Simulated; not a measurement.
System: Si, space group P6/mmm (No. 191).

Structure:
```cif
data_structure
_symmetry_space_group_name_H-M 'P 1'
_symmetry_Int_Tables_number 1
_cell_length_a 2.6205
_cell_length_b 2.6205
_cell_length_c 2.4664
_cell_angle_alpha 90.000
_cell_angle_beta 90.000
_cell_angle_gamma 120.000
_cell_volume 14.67
loop_
_atom_site_label
_atom_site_type_symbol
_atom_site_fract_x
_atom_site_fract_y
_atom_site_fract_z
_atom_site_occupancy
Si1 Si 0.00000 0.00000 0.00000 1
```

Computed with an electronic-structure code: plane-wave DFT, no spin polarisation; energies at scaled volumes of the given cell, shape and fractions fixed, counted from the fit's minimum, third-order Birch-Murnaghan fit. Level: PBE.

- k mesh: 12×12×11
- occupations: Fermi–Dirac
- smearing width: 0.05 eV
- potentials: built-in PAW
- wave cutoff: 420 eV
- density cutoff: 1680 eV

Predict the energy and pressure against volume. The volume takes the values 13.79, 14.08, 14.37, 14.67, 14.96, 15.25, 15.55 Å³/atom.

A third-order Birch–Murnaghan fit gives V0 = 15.07 Å³/atom, B0 = 108 GPa and B′ = 4.6. The energy is 43.27 meV/atom at volume 13.79 Å³/atom and 4.90 meV/atom at 15.55 Å³/atom; the lowest computed point is at volume 14.96 Å³/atom (0.25 meV/atom). The pressure falls from 11.77 GPa at volume 13.79 Å³/atom to −3.16 GPa at 15.55 Å³/atom, and changes sign near 15.07 Å³/atom.

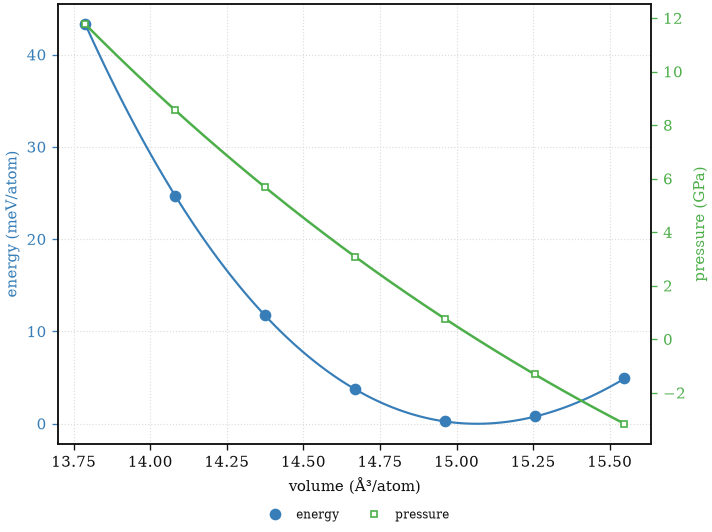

Keep in mind: the atomic fractions, and in a volume scan the shape, are frozen while scaling, which makes layered, chain and framework solids too stiff.

Timing: the PBE equation of state behind this took 10 s on 2 threads of Intel Xeon at 2.5 GHz (Skylake/Cascade Lake). The host was shared, so the time is rough. The program was a development build.
